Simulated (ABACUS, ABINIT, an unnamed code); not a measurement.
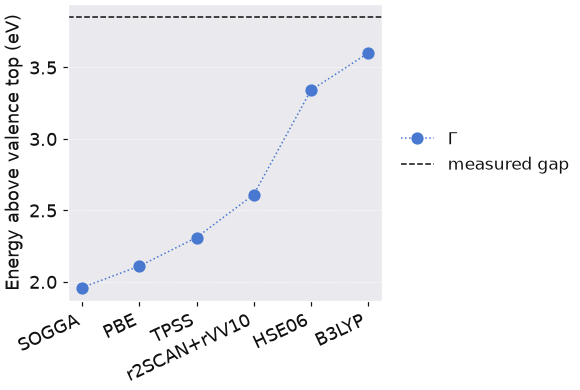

Lowest conduction level at Γ, counted from the valence-band top at Γ, by several methods on one cell of zincblende ZnS, space group F-43m (No. 216), 2 atoms in the primitive cell; cubic a = 5.404 Å. All runs are without spin-orbit coupling and carry no moments. The dashed line is the measured gap, 3.85 eV at 19 K (arXiv:0911.5022).

### How far does each method lie from the measured gap?

The misses are −1.89 eV for SOGGA, −1.74 eV for PBE, −1.54 eV for TPSS, −1.24 eV for r2SCAN+rVV10, −0.51 eV for HSE06 and −0.25 eV for B3LYP. B3LYP is closest on these settings. The measured value also holds zero-point and thermal shifts, which these runs lack.

### How do the methods rank at Γ?

From low to high: SOGGA 1.96, PBE 2.11, TPSS 2.31, r2SCAN+rVV10 2.61, HSE06 3.34, B3LYP 3.60 eV.

| method | program | Γ (eV) |
| --- | --- | --- |
| SOGGA | ABINIT | 1.96 |
| PBE | unnamed code | 2.11 |
| TPSS | ABACUS | 2.31 |
| r2SCAN+rVV10 | unnamed code | 2.61 |
| HSE06 | unnamed code | 3.34 |
| B3LYP | unnamed code | 3.60 |

Settings. SOGGA: JTH PAW PBE v2.0, 9×9×9 k mesh, 544 eV cutoff, Fermi-Dirac smearing of 0.05 eV (ABINIT 10.8.3 (patched build)). PBE: unnamed-code PAW, 15×15×15 k mesh, 420 eV cutoff, Fermi-Dirac smearing of 0.05 eV (unnamed code). TPSS: SG15 ONCV 1.2 PBE, 6×6×6 k mesh, 1320 eV cutoff, Fermi-Dirac smearing of 0.05 eV (ABACUS). r2SCAN+rVV10: unnamed-code PAW, 9×9×9 k mesh, 500 eV cutoff, Gaussian smearing of 0.01 eV (unnamed code). HSE06: unnamed-code PAW, 5×5×5 k mesh, 420 eV cutoff, Fermi-Dirac smearing of 0.05 eV (unnamed code). B3LYP: unnamed-code PAW, 6×6×6 k mesh, 420 eV cutoff, Fermi-Dirac smearing of 0.01 eV (unnamed code).

These are six of the 48 methods that were run on this cell. The runs come from different programs and meshes, which adds differences of its own. SOGGA, r2SCAN+rVV10, HSE06 and B3LYP: the PAW data sets were made with another functional. LDA, GGA and most meta-GGA functionals understate gaps. TPSS: the potentials were made for another functional. HSE06: the k mesh is thin for exact exchange.

Cost (inputs of 2 atoms), wall time on various Arm Neoverse and Intel Xeon processors: PBE single point in the unnamed code, 3 s on 2 threads; B3LYP single point in the unnamed code, 30 s on one thread; HSE06 band structure in the unnamed code, 9.5 min on 2 threads. Each time covers all that its run computed. The hosts were shared, so the times are rough. The unnamed code was a development build.
